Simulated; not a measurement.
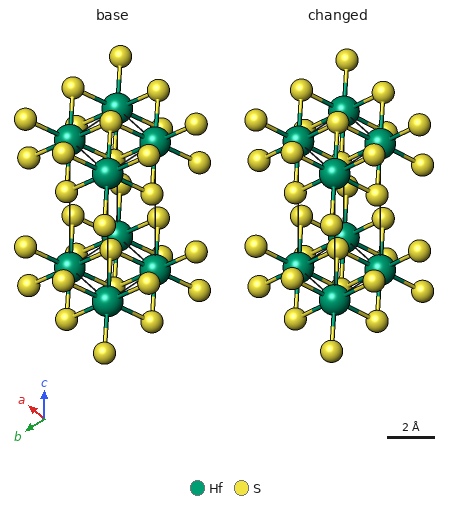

Left: a symmetric starting cell of HfS2. Right: the same structure after one change, at the same scale. Style: ball-and-stick. Shown: the cell of the calculation, from a free direction.

Computed with an electronic-structure code, DFT PBE, scalar-relativistic, plane waves, PAW. Settings: plane-wave cutoff 420 eV; k-point mesh 9 × 9 × 6; occupations gaussian; smearing width 0.02 eV; no spin polarisation.

**What was changed?**

The cell is strained by −1.2 % along c and −4.2 % across it (volume −9.3 %) and the S atoms are displaced by 0.04 Å relative to the cell. No relaxation follows. The starting cell wasn't computed here and needn't be at equilibrium, so the pressure needn't be due to the change alone.

**What does the change do?**

Among the bonded contacts that change: Hf–S 2.541 → 2.480 Å. The space group stays P-3m1 (No. 164). The pressure is 11.1 GPa (not all of it need come from the change, since the unchanged cell can be under pressure at this level too). The principal stresses (compression positive) are 8.2 GPa along c and 12.5 GPa across it. The largest forces, 0.92 eV/Å, act on 2 S atoms of the calculation's cell. The forces point along the displacements, not back (cosine 1.00).

The PBE single point behind this (3 atoms in its input) took 9.9 s of wall time on one thread (processor not recorded). The command was `dft run input.yaml --threads 1 --pin off --max-ram 1331MiB --backend cpu --events-out ev --progress --plain --runs-dir out`. The program was a development build.
